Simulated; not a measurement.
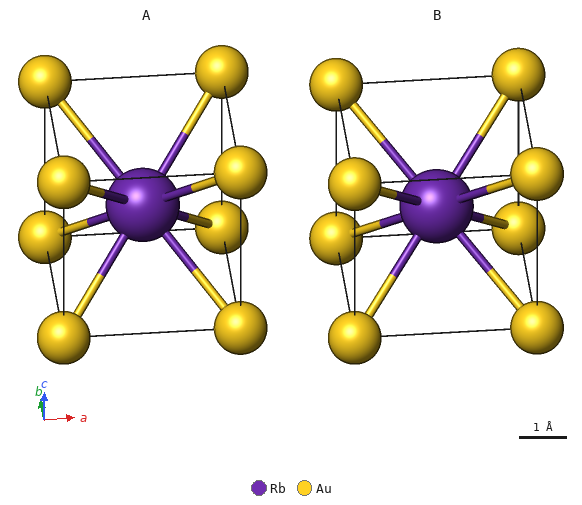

Two geometries of crystalline RbAu (set up in Pm-3m): one is the relaxed structure, the other was perturbed away from it. The picture is a ball-and-stick view of the cell of the calculation, seen from a free direction.

Computed with DFT LDA, scalar-relativistic, plane waves, PAW. Settings: plane-wave cutoff 420 eV; k-point mesh 14 × 14 × 14; occupations gaussian; smearing width 0.1 eV; no spin polarisation.

> Which one is perturbed?

Structure A is the perturbed one. Uniaxial strain along a, −3.0 %, is applied. The b and c axes and the atoms are relaxed. The volume changes by −0.7 %, with a 3.902 → 3.785 Å (−3.0 %), b = c 3.902 → 3.949 Å (+1.2 %). No atom moves by more than 0.005 Å relative to the cell. Near-neighbour distances before and after: Rb–Rb 3.902 → 3.785 to 3.949 Å, Au–Rb 3.380 → 3.373 Å. The space group (tolerance 0.01 Å) goes from Pm-3m (No. 221) to P4/mmm (No. 123). The energy rises by 1.0 meV per atom.

Wall time of the runs with 2 atoms in the input, where recorded: LDA single point, 6.8 s; LDA cell relaxation, 68 s. They ran on one thread of Arm Neoverse V1. This isn't a like-for-like benchmark. The hosts were shared with other jobs. The program was a development build.
